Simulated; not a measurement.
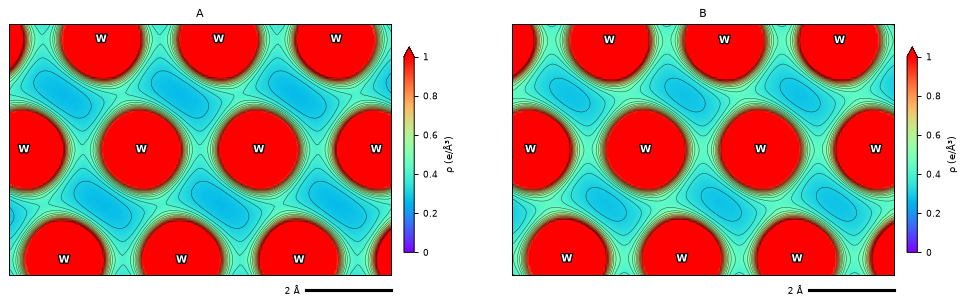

W. The valence charge density (pseudo) of two cells that differ in size and shape, on the (001) plane of each (indices in the axes of the calculation cell), at one length scale and on one colour scale; one has 15.2 and the other 16.2 Å³ an atom.

Space group I4/mmm.

These are results of an electronic-structure code, Kohn-Sham DFT of a periodic cell, PBE, built-in PAW, not measurements.

In a PAW calculation such maps are meaningful between the atoms, not at the nuclei.

The larger cell:

```yaml
crystal:
  lattice:
    - [-1.59817, 1.59817, 1.58234]
    - [1.59817, -1.59817, 1.58234]
    - [1.59817, 1.59817, -1.58234]
  atoms:
    - { symbol: W, position: [0.00000, 0.00000, 0.00000] }
```

The smaller cell: a = 2.704 Å, b = 2.704 Å, c = 2.704 Å, α = 110.02°, β = 110.02°, γ = 108.38°.

> Which panel shows the smaller cell, and what does the compression change?

Panel B is the smaller cell, by 6 % in volume. From the larger cell to the smaller, the shortest W–W contact goes from 2.76 to 2.70 Å, and the density at its midpoint from 0.4 to 0.44 e/Å³; the pressure goes from −0.4 to 21 GPa.

Of two timed runs behind this (PBE band structure), the shorter needed 0.68 s of wall time and the longer 0.72 s, on 2 threads of Intel Xeon 6975P-C (Granite Rapids). Launch command: `dft run input.yaml --threads 2 --pin off --max-ram 5632MiB --backend cpu --events-out ev --progress --plain --runs-dir out`. The hosts were shared with other jobs. The program was a development build.
